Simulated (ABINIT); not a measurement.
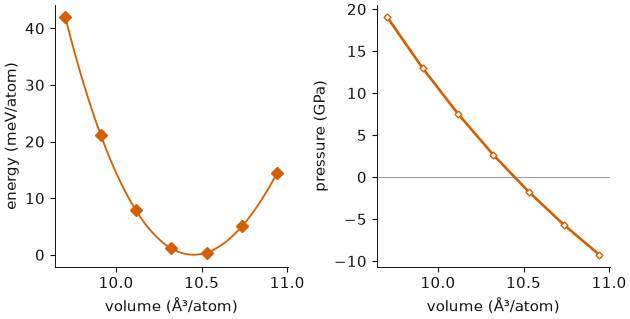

Calculation (ABINIT 10.8.3): plane-wave DFT, no spin polarisation; energies at scaled volumes of the given cell, shape and fractions fixed, counted from the fit's minimum, third-order Birch-Murnaghan fit. Level: PBE.

| setting | value |
| --- | --- |
| k mesh | 6×6×9 |
| occupations | Fermi–Dirac |
| smearing width | 0.05 eV |
| potentials | JTH PAW PBE v2.0 |
| wave cutoff | 625.9 eV |
| program settings | ecut fine grid 1224.51 eV |

Cell as given: a = 4.989 Å, b = 4.989 Å, c = 2.873 Å, α = 90.00°, β = 90.00°, γ = 120.00°; 6 atoms.

Figure. Energy and pressure against volume for TiO, space group P-62m (No. 189).

A third-order Birch–Murnaghan fit gives V0 = 10.45 Å³/atom, B0 = 220 GPa and B′ = 4.4. The energy is 41.96 meV/atom at volume 9.70 Å³/atom and 14.52 meV/atom at 10.94 Å³/atom; the lowest computed point is at volume 10.53 Å³/atom (0.39 meV/atom). The pressure falls from 19.03 GPa at volume 9.70 Å³/atom to −9.25 GPa at 10.94 Å³/atom, and changes sign near 10.45 Å³/atom.

Keep in mind: pressures at fixed basis lie under the slope of the energies; the atomic fractions, and in a volume scan the shape, are frozen while scaling, which makes layered, chain and framework solids too stiff.

Cost: the PBE equation of state behind this (6 atoms in its input) took 12 min on one thread of Intel Xeon Platinum 8488C (Sapphire Rapids). Command: `abinit run.abi > log 2>&1`. The host was shared with other jobs.
